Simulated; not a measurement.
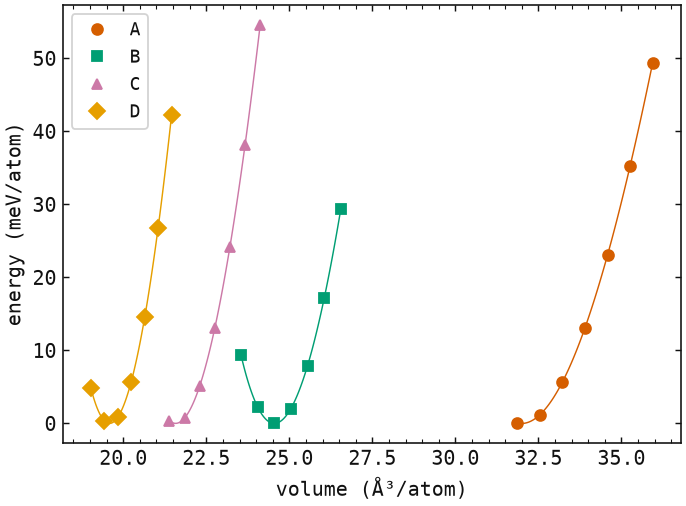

Plotted: energy against volume, with one curve for each compound, for AgI, GaP, HgS and ZnSe (all in space group F-43m (No. 216)). The labels are replaced by letters.

Method: all-electron LAPW DFT, no spin polarisation; energies at scaled volumes of the given cell, shape and fractions fixed, counted from the fit's minimum, third-order Birch-Murnaghan fit. Level: LDA.

- occupations: Fermi–Dirac
- smearing width: 0.05 eV
- potentials: all electron LAPW, scalar relativistic

> Which letter stands for which compound?

A: AgI; B: HgS; C: ZnSe; D: GaP.

Note: the fit and the printed pressures may not fully agree, or the minimum may lie near the end of the range (AgI); spin-orbit coupling left out, heavy elements (HgS).

Cost: 4 timed runs behind this (LDA equation of state; inputs of 2 atoms) took 77 s to 3 min of wall time each, on one thread of various Arm Neoverse and Intel Xeon processors. The hosts were shared with other jobs. The program was a development build.
